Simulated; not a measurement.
**FeN: one change and its effect**

System: FeN (F-43m, 4 atoms in the cell).
Method of run 1: DFT, LDA, PAW, plane waves, scalar-relativistic, no spin polarisation.

The structure derives from an entry of the Crystallography Open Database. Text and figures count atoms from 1; the logs count them from 0 in places.

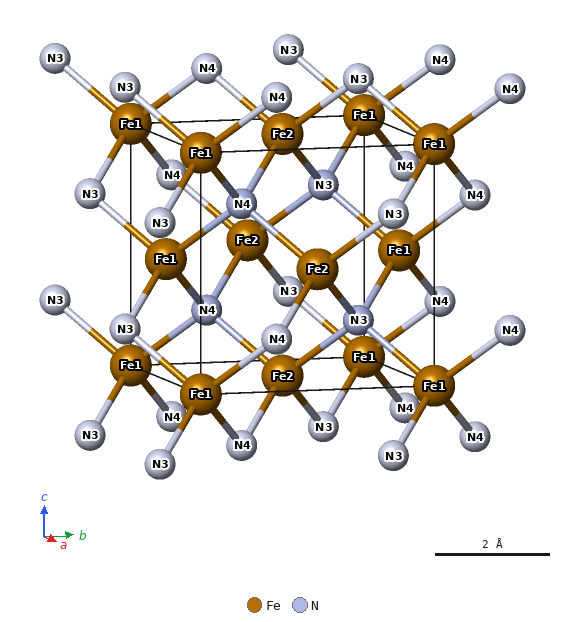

Fig. 1: The input geometry (ball-and-stick view of the cell 2 times as large as that of the calculation, set on its symmetry axes, seen slightly off an axis; neighbours outside the cell are drawn fainter; atoms are numbered from 1 in the order of the input).

## Input file, run 1
```yaml
crystal:
  lattice:
    - [-2.1535, -2.1535, -4.307]
    - [2.1535, -2.1535, 0.0]
    - [-2.1535, -2.1535, 0.0]
  atoms:
    - { symbol: Fe, position: [0.0, 0.0, 0.0] }
    - { symbol: Fe, position: [0.5, 0.5, 0.0] }
    - { symbol: "N", position: [0.75, 0.5, 0.25] }
    - { symbol: "N", position: [0.25, 0.0, 0.25] }
hamiltonian:
  xc: lda
  pseudopotentials: { kind: paw }
basis:
  ecutwfc: 420
kpoints:
  mp_grid: { grid: [5, 7, 8] }
scf:
  occupations: { method: fermi_dirac, width: 0.05 }
  lower_state_search: "off"
output:
  forces: true
  stress: true
```

Hardware: 2 threads of an x86-64 CPU, shared host.

## Output, shortened to warnings, some set-up lines, iterations and results (run 1)
```
Warning: crystal.symmetry: narrowed to the stabiliser of the k-point mesh — unitary ops 16 → 4; excluded 12 operations that carry a point of the 5×7×8 mesh (shift [0, 0, 0]) off the mesh (the run samples exactly the mesh kpoints.mp_grid names, as under crystal.symmetry.detect: false, and its converged state has the mesh's symmetry, not the crystal's; ε∞, the Born charges and the force constants …
Basis set: ecut = 420 eV, 775 PW (Γ)
Symmetry: 4 space group operations
k-points: 84 of 280 (time reversal used)
Initial density: superposition of atomic densities (neutral atoms: chi_scale 0, normalization atom), corrected by the library's trained network
[...]
SCF iter   1: F=—  HF=-9588.747347 eV  |F-HF|=—  |Δ(HF+E_count)|=         —  Δρ=1.67e-2  dr2=6.25e-2  ethr=1.77e-3  ⟨swp⟩=4.0  Hψ=7289  notcnv=0
SCF iter   2: F=—  HF=-9588.730398 eV  |F-HF|=—  |Δ(HF+E_count)|=   1.69e-2  Δρ=7.04e-3  dr2=1.37e-2  ethr=1.49e-4  ⟨swp⟩=2.8  Hψ=4051  notcnv=0  defer=1
SCF iter   3: F=—  HF=-9588.726834 eV  |F-HF|=—  |Δ(HF+E_count)|=   3.56e-3  Δρ=1.54e-3  dr2=6.96e-4  ethr=3.25e-5  ⟨swp⟩=2.0  Hψ=2634  notcnv=0  defer=1
SCF iter   4: F=—  HF=-9588.726667 eV  |F-HF|=—  |Δ(HF+E_count)|=   1.67e-4  Δρ=4.93e-4  dr2=7.53e-5  ethr=1.66e-6  ⟨swp⟩=2.4  Hψ=3270  notcnv=0  defer=1
SCF iter   5: F=—  HF=-9588.726650 eV  |F-HF|=—  |Δ(HF+E_count)|=   1.71e-5  Δρ=9.55e-5  dr2=2.69e-6  ethr=1.79e-7  ⟨swp⟩=2.3  Hψ=2717  notcnv=0  defer=1
SCF iter   6: F=—  HF=-9588.726650 eV  |F-HF|=—  |Δ(HF+E_count)|=   2.11e-8  Δρ=3.79e-5  dr2=5.15e-7  ethr=6.41e-9  ⟨swp⟩=2.1  Hψ=2835  notcnv=0  defer=1
SCF iter   7: F=-9588.726650 eV  HF=-9588.726650 eV  |F-HF|=2.61e-8  |Δ(HF+E_count)|=   3.41e-8  Δρ=1.45e-5  dr2=3.03e-8  ethr=2.38e-10  ⟨swp⟩=4.0  Hψ=7630  notcnv=0
SCF 1 converged in 7 iterations: F = -9588.726650 eV  dr2 = 3.03e-8
SCF converged after 7 iterations
Free energy (F): -9588.726650 eV
Harris-Foulkes:  -9588.726650 eV  (|F-HF|=2.61e-8)
Internal energy: -9588.701195 eV  (E = F + TS)
E sigma→0 (E₀):  -9588.713922 eV
Entropy (-TS):   -0.025455 eV (-6.364 meV/atom)
Fermi energy:    13.373512 eV
--- Per-component energies (eV) ---
  E_band       = -554.787597
  E_kinetic    = 959.236037
  E_local      = -5339.373502  (includes V_loc(G=0)·N_el)
  E_nonlocal   = 532.897963
  E_hartree    = 2186.578463
  E_xc         = -351.285451
  E_vxc        = -452.667744  (∫ρ·V_xc dr)
  E_paw        = -2841.396215  (= ΣΔE_a)
  E_vpaw       = -628.044194  (= ΣTr[D̂ρ^β])
  E_aug_tail   = 0.001578  (compensation charges beyond the density's cutoff)
  E_ewald      = -4736.323227
  E_core_change = 0.963159  (= ΣΔE_core)
  E_smearing   = -0.025455  (= −TS)
  E_closure    = 0.000000  (closes the sum)
  Σ components = -9588.726650   (vs F -9588.726650, Δ=0.00e0)
--- Forces (eV/Å), atoms counted from 1 ---
  atom   1  Fe    -0.00188670    -0.00188670     0.01596795
  atom   2  Fe    -0.00188670    -0.00188670     0.01596795
  atom   3  N      0.00188075     0.00188075    -0.01594041
  atom   4  N      0.00188075     0.00188075    -0.01594041
  max |Σ_I F_I| component: 5.51e-5 eV/Å
--- Stress (GPa, compression-positive) ---
      -29.229858      -0.066791      -0.044395
       -0.066791     -29.229858      -0.044395
       -0.044395      -0.044395     -29.234060
  P = ⅓ Tr σ = -29.2313 GPa (-292.313 kbar)
```

Run 2 used a changed input.

## The two runs side by side

```csv
quantity,run 1,run 2
outcome,converged,converged
free energy per atom (eV),−2397.1817,−2397.1817
"energy per atom, smearing taken to zero (eV)",−2397.1785,−2397.1785
pressure (GPa),−29.23,−29.23
largest force (eV/Å),0.016,0.016
SCF iterations,7,15
irreducible k-points,84,84
plane waves at Γ,775,775
net moment of the cell (μB),–,0.00
absolute moment of the cell (μB),–,0.00
wall time (shared host),8.1 s,22 s
```

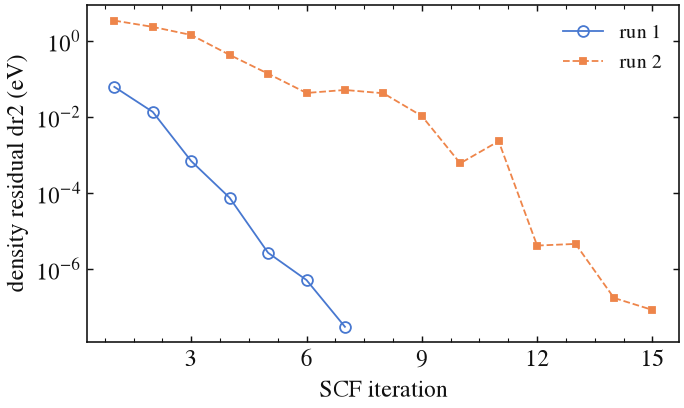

Fig. 2: Convergence of the two runs: density residual dr2 against the SCF iteration. Run 1 takes 7 iterations in all, and run 2 takes 15.

What was changed in the input?

The change (lines with − go, lines with + come):
```diff
+magnetization:
+  spin_polarized: true
```

The energy is the same within 0.01 meV per atom. With spin allowed, the absolute moment of the cell comes to 0.00 μB. No starting moments were typed, and other magnetic orders weren't tried. The SCF takes 15 iterations against 7. The two runs start from different initial densities, which also moves the count.

## Output, shortened to warnings, some set-up lines, iterations and results (run 2)
```
Warning: crystal.symmetry: narrowed to the stabiliser of the k-point mesh — unitary ops 16 → 4; excluded 12 operations that carry a point of the 5×7×8 mesh (shift [0, 0, 0]) off the mesh (the run samples exactly the mesh kpoints.mp_grid names, as under crystal.symmetry.detect: false, and its converged state has the mesh's symmetry, not the crystal's; ε∞, the Born charges and the force constants …
Basis set: ecut = 420 eV, 775 PW (Γ)
Symmetry: 4 space group operations
k-points: 84 of 280 (time reversal used)
Initial density: superposition of atomic densities (chi_scale 0.1, normalization cell, long waves kept (reshape's long-wave potential 0.00 eV rms))
[...]
SCF iter   1: F=—  HF=-9589.577929 eV  |F-HF|=—  |Δ(HF+E_count)|=         —  Δρ=5.26e-2 (↑5.26e-2 ↓5.26e-2)  dr2=3.47e0  dr2_m=0.00e0  M=0.000 μB ∫|m|=0.000 μB  β_m=0.30  …
SCF iter   2: F=—  HF=-9583.739002 eV  |F-HF|=—  |Δ(HF+E_count)|=    5.84e0  Δρ=2.60e-1 (↑2.12e-1 ↓2.60e-1)  dr2=2.37e0  dr2_m=2.00e1  M=6.057 μB ∫|m|=6.057 μB  ethr=3.10e-3  …
SCF iter   3: F=—  HF=-9587.792949 eV  |F-HF|=—  |Δ(HF+E_count)|=         —  Δρ=8.63e-2 (↑8.63e-2 ↓6.35e-2)  dr2=1.45e0  dr2_m=1.66e0  M=3.629 μB ∫|m|=3.648 μB  β_m=0.30  …
SCF iter   4: F=—  HF=-9587.868870 eV  |F-HF|=—  |Δ(HF+E_count)|=   7.59e-2  Δρ=8.09e-2 (↑7.35e-2 ↓8.09e-2)  dr2=4.34e-1  dr2_m=2.07e0  M=2.895 μB ∫|m|=2.948 μB  β_m=0.65  …
SCF iter   5: F=—  HF=-9588.190403 eV  |F-HF|=—  |Δ(HF+E_count)|=   3.22e-1  Δρ=6.30e-2 (↑6.30e-2 ↓5.81e-2)  dr2=1.39e-1  dr2_m=1.28e0  M=2.219 μB ∫|m|=2.354 μB  β_m=0.28  …
[... 6 lines ...]
SCF iter  12: F=—  HF=-9588.726649 eV  |F-HF|=—  |Δ(HF+E_count)|=   3.20e-4  Δρ=7.32e-5 (↑7.32e-5 ↓7.32e-5)  dr2=4.16e-6  dr2_m=0.00e0  M=0.000 μB ∫|m|=0.000 μB  β_m=0.80  …
SCF iter  13: F=—  HF=-9588.726651 eV  |F-HF|=—  |Δ(HF+E_count)|=   1.78e-6  Δρ=6.11e-5 (↑6.11e-5 ↓6.11e-5)  dr2=4.60e-6  dr2_m=0.00e0  M=0.000 μB ∫|m|=0.000 μB  β_m=0.80  …
SCF iter  14: F=—  HF=-9588.726650 eV  |F-HF|=—  |Δ(HF+E_count)|=   5.14e-7  Δρ=1.06e-5 (↑1.06e-5 ↓1.06e-5)  dr2=1.74e-7  dr2_m=0.00e0  M=0.000 μB ∫|m|=0.000 μB  β_m=0.90  …
SCF iter  15: F=-9588.726650 eV  HF=-9588.726650 eV  |F-HF|=6.86e-8  |Δ(HF+E_count)|=   3.27e-8  Δρ=8.75e-6 (↑8.75e-6 ↓8.75e-6)  dr2=8.41e-8  dr2_m=0.00e0  M=0.000 μB …
SCF 1 converged in 15 iterations: F = -9588.726650 eV  dr2 = 8.41e-8
SCF converged after 15 iterations
Magnetization: 0.0000 μB (21.0000 up, 21.0000 down)
Absolute magnetization: 0.0000 μB (∫|ρ↑−ρ↓|)
Spin contamination: 0.0000 ħ² per cell (⟨S²⟩ above its minimum at these occupations)
Per-site moments (μB) at R_I (Å): [(0.0, 0.7693066041580379), (0.0, 0.7693066041580379), (0.0, 0.7693066041580379), (0.0, 0.769306604158038)]
Free energy (F): -9588.726650 eV
Harris-Foulkes:  -9588.726650 eV  (|F-HF|=6.86e-8)
Internal energy: -9588.701196 eV  (E = F + TS)
E sigma→0 (E₀):  -9588.713923 eV
Entropy (-TS):   -0.025454 eV (-6.363 meV/atom)
Fermi energy:    13.373399 eV
--- Per-component energies (eV) ---
  E_band       = -554.791978
  E_kinetic    = 959.234273
  E_local      = -5339.400164  (includes V_loc(G=0)·N_el)
  E_nonlocal   = 532.905038
  E_hartree    = 2186.601308
  E_xc         = -351.284133
  E_vxc        = -452.666022  (∫ρ·V_xc dr)
  E_paw        = -2841.399029  (= ΣΔE_a)
  E_vpaw       = -628.050245  (= ΣTr[D̂ρ^β])
  E_aug_tail   = 0.001578  (compensation charges beyond the density's cutoff)
  E_ewald      = -4736.323227
  E_core_change = 0.963159  (= ΣΔE_core)
  E_smearing   = -0.025454  (= −TS)
  E_closure    = 0.000000  (closes the sum)
  Σ components = -9588.726650   (vs F -9588.726650, Δ=0.00e0)
--- Forces (eV/Å), atoms counted from 1 ---
  atom   1  Fe    -0.00184944    -0.00184944     0.01588385
  atom   2  Fe    -0.00184944    -0.00184944     0.01588385
  atom   3  N      0.00185331     0.00185331    -0.01588170
  atom   4  N      0.00185331     0.00185331    -0.01588170
  max |Σ_I F_I| component: 7.75e-6 eV/Å
--- Stress (GPa, compression-positive) ---
      -29.227715      -0.066566      -0.044488
       -0.066566     -29.227715      -0.044488
       -0.044488      -0.044488     -29.231993
  P = ⅓ Tr σ = -29.2291 GPa (-292.291 kbar)
```

For both runs: The cell is under a tension of 29 GPa at this level, so it is not at its equilibrium volume. For run 1: Warnings: the k-point mesh lowers the symmetry that the run can use. The run has no spin polarisation, so a magnetic state may lie lower. For run 2: Warnings: spin is on but no starting moments are given; the k-point mesh lowers the symmetry that the run can use.
